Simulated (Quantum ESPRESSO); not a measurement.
**Relaxation of cell and atoms of Ni (part 3 of 3)**

Ni (1 atom in the cell); Kohn-Sham DFT of a periodic cell, PBEsol with D3(BJ), GBRV 1.5 PBEsol, spin-polarised (Quantum ESPRESSO 7.5); cutoff 612.26 eV, 13×13×13 k-mesh, fermi-dirac of 0.05 eV, collinear spins. The structure derives from a Materials Project entry.

Geometry of the input (Å; fractional positions):
```
-1.3837  1.3837  1.3837
1.3837  -1.3837  1.3837
1.3837  1.3837  -1.3837
Ni 0.0000  0.0000  0.0000
```

The program's output, continued:
```
     --------------------------------------------
     DFT-D3 Dispersion Correction (3-body terms):
     --------------------------------------------
       Reference C6 values for interpolation:

         atom   Coordination number   C6
         Ni         0.000          1149.49
         Ni         1.794           356.66
         Ni         6.546           257.56
         Ni         6.292           283.75

       Values used:

         atom   Coordination number  R0_AB[au]  C6      C8
         Ni         9.181            3.162    257.65  21589.47

         Molecular C6 ( Ry / a.u.^6 ) =       257.65

     number of k points=    84  Fermi-Dirac smearing, width (Ry)=  0.0037
                       cart. coord. in units 2pi/alat
        k(    1) = (   0.0000000   0.0000000   0.0000000), wk =   0.0004552
        k(    2) = (   0.0673481   0.0673481  -0.0000000), wk =   0.0054620
        k(    3) = (   0.1346963   0.1346963  -0.0000000), wk =   0.0054620
        k(    4) = (   0.2020444   0.2020444  -0.0000000), wk =   0.0054620
        k(    5) = (   0.2693926   0.2693926  -0.0000000), wk =   0.0054620
        k(    6) = (   0.3367407   0.3367407   0.0000000), wk =   0.0054620
        k(    7) = (   0.4040888   0.4040888  -0.0000000), wk =   0.0054620
        k(    8) = (   0.1346963   0.0673481   0.0673481), wk =   0.0109240
        k(    9) = (   0.2020444   0.1346963   0.0673481), wk =   0.0218480
        k(   10) = (   0.2693926   0.2020444   0.0673481), wk =   0.0218480
        k(   11) = (   0.3367407   0.2693926   0.0673481), wk =   0.0218480
        k(   12) = (   0.4040888   0.3367407   0.0673481), wk =   0.0218480
        k(   13) = (   0.4714370   0.4040888   0.0673481), wk =   0.0109240
        k(   14) = (   0.2693926   0.1346963   0.1346963), wk =   0.0109240
        k(   15) = (   0.3367407   0.2020444   0.1346963), wk =   0.0218480
        k(   16) = (   0.4040888   0.2693926   0.1346963), wk =   0.0218480
        k(   17) = (   0.4714370   0.3367407   0.1346963), wk =   0.0218480
        k(   18) = (   0.4040888   0.2020444   0.2020444), wk =   0.0109240
        k(   19) = (   0.4714370   0.2693926   0.2020444), wk =   0.0218480
        k(   20) = (   0.5387851   0.3367407   0.2020444), wk =   0.0109240
        k(   21) = (   0.5387851   0.2693926   0.2693926), wk =   0.0109240
        k(   22) = (   0.1346963   0.1346963   0.1346963), wk =   0.0036413
        k(   23) = (   0.2020444   0.2020444   0.1346963), wk =   0.0109240
        k(   24) = (   0.2693926   0.2693926   0.1346963), wk =   0.0109240
        k(   25) = (   0.3367407   0.3367407   0.1346963), wk =   0.0109240
        k(   26) = (   0.4040888   0.4040888   0.1346963), wk =   0.0109240
        k(   27) = (   0.0000000   0.0000000   0.1346963), wk =   0.0027310
        k(   28) = (   0.2693926   0.2020444   0.2020444), wk =   0.0109240
        k(   29) = (   0.3367407   0.2693926   0.2020444), wk =   0.0218480
        k(   30) = (   0.4040888   0.3367407   0.2020444), wk =   0.0218480
        k(   31) = (   0.4714370   0.4040888   0.2020444), wk =   0.0109240
        k(   32) = (  -0.0000000  -0.0673481   0.2020444), wk =   0.0109240
        k(   33) = (   0.4040888   0.2693926   0.2693926), wk =   0.0109240
        k(   34) = (   0.4714370   0.3367407   0.2693926), wk =   0.0218480
        k(   35) = (   0.0000000  -0.1346963   0.2693926), wk =   0.0109240
        k(   36) = (   0.0673481  -0.0673481   0.2693926), wk =   0.0109240
        k(   37) = (   0.5387851   0.3367407   0.3367407), wk =   0.0036413
        k(   38) = (  -0.0000000  -0.2020444   0.3367407), wk =   0.0109240
        k(   39) = (   0.0673481  -0.1346963   0.3367407), wk =   0.0218480
        k(   40) = (   0.0000000  -0.2693926   0.4040888), wk =   0.0109240
        k(   41) = (   0.0673481  -0.2020444   0.4040888), wk =   0.0218480
        k(   42) = (   0.1346963  -0.1346963   0.4040888), wk =   0.0109240
        k(   43) = (  -0.0000000  -0.3367407   0.4714370), wk =   0.0109240
        k(   44) = (   0.0673481  -0.2693926   0.4714370), wk =   0.0218480
        k(   45) = (   0.1346963  -0.2020444   0.4714370), wk =   0.0218480
        k(   46) = (  -0.8081777  -0.3367407  -0.3367407), wk =   0.0109240
        k(   47) = (  -0.7408296  -0.2693926  -0.3367407), wk =   0.0218480
        k(   48) = (  -0.6734814  -0.2020444  -0.3367407), wk =   0.0109240
        k(   49) = (  -0.6734814  -0.2693926  -0.2693926), wk =   0.0109240
        k(   50) = (   0.2693926   0.2693926   0.2693926), wk =   0.0036413
        k(   51) = (   0.3367407   0.3367407   0.2693926), wk =   0.0109240
        k(   52) = (   0.4040888   0.4040888   0.2693926), wk =   0.0109240
        k(   53) = (   0.0000000   0.0000000   0.2693926), wk =   0.0027310
        k(   54) = (   0.4040888   0.3367407   0.3367407), wk =   0.0109240
        k(   55) = (   0.4714370   0.4040888   0.3367407), wk =   0.0109240
        k(   56) = (   0.0000000  -0.0673481   0.3367407), wk =   0.0109240
        k(   57) = (  -0.0000000  -0.1346963   0.4040888), wk =   0.0109240
        k(   58) = (   0.0673481  -0.0673481   0.4040888), wk =   0.0109240
        k(   59) = (   0.0000000  -0.2020444   0.4714370), wk =   0.0109240
        k(   60) = (   0.0673481  -0.1346963   0.4714370), wk =   0.0218480
        k(   61) = (  -0.0000000  -0.2693926   0.5387851), wk =   0.0109240
        k(   62) = (   0.0673481  -0.2020444   0.5387851), wk =   0.0218480
        k(   63) = (   0.1346963  -0.1346963   0.5387851), wk =   0.0109240
        k(   64) = (  -0.8081777  -0.2693926  -0.2693926), wk =   0.0109240
        k(   65) = (  -0.7408296  -0.2020444  -0.2693926), wk =   0.0218480
        k(   66) = (  -0.6734814  -0.2020444  -0.2020444), wk =   0.0036413
        k(   67) = (   0.4040888   0.4040888   0.4040888), wk =   0.0036413
        k(   68) = (   0.0000000   0.0000000   0.4040888), wk =   0.0027310
        k(   69) = (  -0.0000000  -0.0673481   0.4714370), wk =   0.0109240
        k(   70) = (   0.0000000  -0.1346963   0.5387851), wk =   0.0109240
        k(   71) = (   0.0673481  -0.0673481   0.5387851), wk =   0.0109240
        k(   72) = (  -0.0000000  -0.2020444   0.6061333), wk =   0.0109240
        k(   73) = (   0.0673481  -0.1346963   0.6061333), wk =   0.0218480
        k(   74) = (  -0.8081777  -0.2020444  -0.2020444), wk =   0.0109240
        k(   75) = (  -0.7408296  -0.1346963  -0.2020444), wk =   0.0109240
        k(   76) = (   0.0000000   0.0000000   0.5387851), wk =   0.0027310
        k(   77) = (   0.0000000  -0.0673481   0.6061333), wk =   0.0109240
        k(   78) = (  -0.0000000  -0.1346963   0.6734814), wk =   0.0109240
        k(   79) = (   0.0673481  -0.0673481   0.6734814), wk =   0.0109240
        k(   80) = (  -0.8081777  -0.1346963  -0.1346963), wk =   0.0109240
        k(   81) = (   0.0000000  -0.0000000   0.6734814), wk =   0.0027310
        k(   82) = (  -0.0000000  -0.0673481   0.7408296), wk =   0.0109240
        k(   83) = (  -0.8081777  -0.0673481  -0.0673481), wk =   0.0036413
        k(   84) = (  -0.0000000  -0.0000000   0.8081777), wk =   0.0027310

     Dense  grid:     8007 G-vectors     FFT dimensions: (  27,  27,  27)

     Smooth grid:     2899 G-vectors     FFT dimensions: (  20,  20,  20)

     Check: negative core charge=   -0.000008
     Generating pointlists ...

     Initial potential from superposition of free atoms

     starting charge      16.0000, renormalised to      18.0000
     Starting wfcs are   13 randomized atomic wfcs +    5 random wfcs

     Self-consistent Calculation

     iteration #  1     ecut=    45.00 Ry     beta= 0.30
     Davidson diagonalization with overlap
     ethr =  1.00E-06,  avg # of iterations = 11.9

     total energy              =    -337.36832862 Ry
     estimated scf accuracy    <      29.46865486 Ry

     total magnetization       =     0.32 Bohr mag/cell
     absolute magnetization    =     0.32 Bohr mag/cell

     iteration #  2     ecut=    45.00 Ry     beta= 0.30
     Davidson diagonalization with overlap
     ethr =  1.00E-02,  avg # of iterations =  2.4

     total energy              =    -342.96653145 Ry
     estimated scf accuracy    <       0.67591279 Ry

     total magnetization       =     0.39 Bohr mag/cell
     absolute magnetization    =     0.44 Bohr mag/cell

     iteration #  3     ecut=    45.00 Ry     beta= 0.30
     Davidson diagonalization with overlap
     ethr =  3.76E-03,  avg # of iterations =  1.3

     total energy              =    -343.09611359 Ry
     estimated scf accuracy    <       0.03825827 Ry

     total magnetization       =     0.52 Bohr mag/cell
     absolute magnetization    =     0.55 Bohr mag/cell

     iteration #  4     ecut=    45.00 Ry     beta= 0.30
     Davidson diagonalization with overlap
     ethr =  2.13E-04,  avg # of iterations =  2.1

     total energy              =    -343.09941869 Ry
     estimated scf accuracy    <       0.02844498 Ry

     total magnetization       =     0.52 Bohr mag/cell
     absolute magnetization    =     0.56 Bohr mag/cell

     iteration #  5     ecut=    45.00 Ry     beta= 0.30
     Davidson diagonalization with overlap
     ethr =  1.58E-04,  avg # of iterations =  2.0

     total energy              =    -343.10709233 Ry
     estimated scf accuracy    <       0.01083981 Ry

     total magnetization       =     0.55 Bohr mag/cell
     absolute magnetization    =     0.59 Bohr mag/cell

     iteration #  6     ecut=    45.00 Ry     beta= 0.30
     Davidson diagonalization with overlap
     ethr =  6.02E-05,  avg # of iterations =  1.0

     total energy              =    -343.10854640 Ry
     estimated scf accuracy    <       0.00010868 Ry

     total magnetization       =     0.56 Bohr mag/cell
     absolute magnetization    =     0.60 Bohr mag/cell

     iteration #  7     ecut=    45.00 Ry     beta= 0.30
     Davidson diagonalization with overlap
     ethr =  6.04E-07,  avg # of iterations =  1.9

     total energy              =    -343.10857212 Ry
     estimated scf accuracy    <       0.00005611 Ry

     total magnetization       =     0.57 Bohr mag/cell
     absolute magnetization    =     0.62 Bohr mag/cell

     iteration #  8     ecut=    45.00 Ry     beta= 0.30
     Davidson diagonalization with overlap
     ethr =  3.12E-07,  avg # of iterations =  1.1

     total energy              =    -343.10857152 Ry
     estimated scf accuracy    <       0.00006708 Ry

     total magnetization       =     0.57 Bohr mag/cell
     absolute magnetization    =     0.62 Bohr mag/cell

     iteration #  9     ecut=    45.00 Ry     beta= 0.30
     Davidson diagonalization with overlap
     ethr =  3.12E-07,  avg # of iterations =  1.0

     total energy              =    -343.10860907 Ry
     estimated scf accuracy    <       0.00004684 Ry

     total magnetization       =     0.60 Bohr mag/cell
     absolute magnetization    =     0.66 Bohr mag/cell

     iteration # 10     ecut=    45.00 Ry     beta= 0.30
     Davidson diagonalization with overlap
     ethr =  2.60E-07,  avg # of iterations =  1.0

     total energy              =    -343.10859262 Ry
     estimated scf accuracy    <       0.00004347 Ry

     total magnetization       =     0.60 Bohr mag/cell
     absolute magnetization    =     0.66 Bohr mag/cell

     iteration # 11     ecut=    45.00 Ry     beta= 0.30
     Davidson diagonalization with overlap
     ethr =  2.41E-07,  avg # of iterations =  1.1

     total energy              =    -343.10860115 Ry
     estimated scf accuracy    <       0.00000130 Ry

     total magnetization       =     0.60 Bohr mag/cell
     absolute magnetization    =     0.66 Bohr mag/cell

     iteration # 12     ecut=    45.00 Ry     beta= 0.30
     Davidson diagonalization with overlap
     ethr =  7.22E-09,  avg # of iterations =  1.1

     total energy              =    -343.10860131 Ry
     estimated scf accuracy    <       0.00000004 Ry

     total magnetization       =     0.60 Bohr mag/cell
     absolute magnetization    =     0.66 Bohr mag/cell

     iteration # 13     ecut=    45.00 Ry     beta= 0.30
     Davidson diagonalization with overlap
     ethr =  1.96E-10,  avg # of iterations =  1.0

     total energy              =    -343.10860131 Ry
     estimated scf accuracy    <          8.6E-09 Ry

     total magnetization       =     0.60 Bohr mag/cell
     absolute magnetization    =     0.66 Bohr mag/cell

     iteration # 14     ecut=    45.00 Ry     beta= 0.30
     Davidson diagonalization with overlap
     ethr =  4.79E-11,  avg # of iterations =  1.1

     total energy              =    -343.10860132 Ry
     estimated scf accuracy    <          3.3E-10 Ry

     total magnetization       =     0.60 Bohr mag/cell
     absolute magnetization    =     0.66 Bohr mag/cell

     iteration # 15     ecut=    45.00 Ry     beta= 0.30
     Davidson diagonalization with overlap
     ethr =  1.81E-12,  avg # of iterations =  1.5

     total energy              =    -343.10860132 Ry
     estimated scf accuracy    <          8.1E-11 Ry

     total magnetization       =     0.60 Bohr mag/cell
     absolute magnetization    =     0.66 Bohr mag/cell

     iteration # 16     ecut=    45.00 Ry     beta= 0.30
     Davidson diagonalization with overlap
     ethr =  4.50E-13,  avg # of iterations =  1.5

     total energy              =    -343.10860132 Ry
     estimated scf accuracy    <          2.5E-12 Ry

     total magnetization       =     0.60 Bohr mag/cell
     absolute magnetization    =     0.66 Bohr mag/cell

     iteration # 17     ecut=    45.00 Ry     beta= 0.30
     Davidson diagonalization with overlap
     ethr =  1.00E-13,  avg # of iterations =  1.0

     Magnetic moment per site  (integrated on atomic sphere of radius R)
     atom   1 (R=0.407)  charge= 16.4807  magn=  0.6273

     End of self-consistent calculation

     Number of k-points >= 100: set verbosity='high' to print the bands.

     the Fermi energy is    18.9176 ev

!    total energy              =    -343.10860132 Ry
     estimated scf accuracy    <          5.8E-14 Ry
     smearing contrib. (-TS)   =      -0.00109123 Ry
     internal energy E=F+TS    =    -343.10751008 Ry

     The total energy is F=E-TS. E is the sum of the following terms:
     one-electron contribution =    -184.41978522 Ry
     hartree contribution      =     104.51204903 Ry
     xc contribution           =     -35.23291506 Ry
     ewald contribution        =    -227.93845420 Ry
     DFT-D3 Dispersion         =      -0.02840462 Ry

     total magnetization       =     0.60 Bohr mag/cell
     absolute magnetization    =     0.66 Bohr mag/cell

     convergence has been achieved in  17 iterations

     Forces acting on atoms (cartesian axes, Ry/au):

     atom    1 type  1   force =     0.00000000    0.00000000    0.00000000

     Total force =     0.000000     Total SCF correction =     0.000000

     Computing stress (Cartesian axis) and pressure

          total   stress  (Ry/bohr**3)                   (kbar)     P=       -2.08
  -0.00001417   0.00000000   0.00000000           -2.08        0.00        0.00
   0.00000000  -0.00001417   0.00000000            0.00       -2.08        0.00
   0.00000000   0.00000000  -0.00001417            0.00        0.00       -2.08

=------------------------------------------------------------------------------=
   JOB DONE.
=------------------------------------------------------------------------------=
```

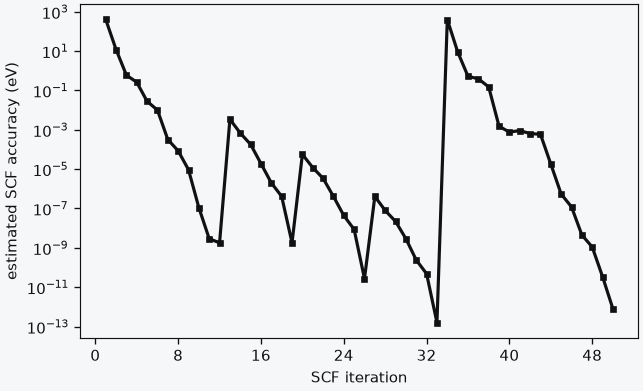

Figure 1. Convergence of the self-consistent field: estimated SCF accuracy against the iteration. The field takes 50 iterations in all.

Results in brief:

| quantity | value |
| --- | --- |
| outcome | converged |
| space group (tolerance 0.01 Å) | Im-3m (229) |
| electrons treated | 18 |
| free energy | −4668.2303 eV |
| Fermi energy | 18.918 eV |
| gap on the k-point mesh | none (metallic) |
| net moment of the cell | 0.60 μB |
| integrated absolute moment | 0.66 μB |
| pressure | −0.21 GPa |
| final volume | 10.26 Å³ |
| largest force (length of the vector) at the end | under 0.001 eV/Å |
| final cell | a = 2.371 Å, b = 2.371 Å, c = 2.371 Å, α = 109.47°, β = 109.47°, γ = 109.47° |
| wall time | 34 s (CPU time 68 s) |
| peak memory | 0.14 GiB |

Hardware: 2 MPI ranks of Arm Neoverse V2. The host was shared with other jobs.
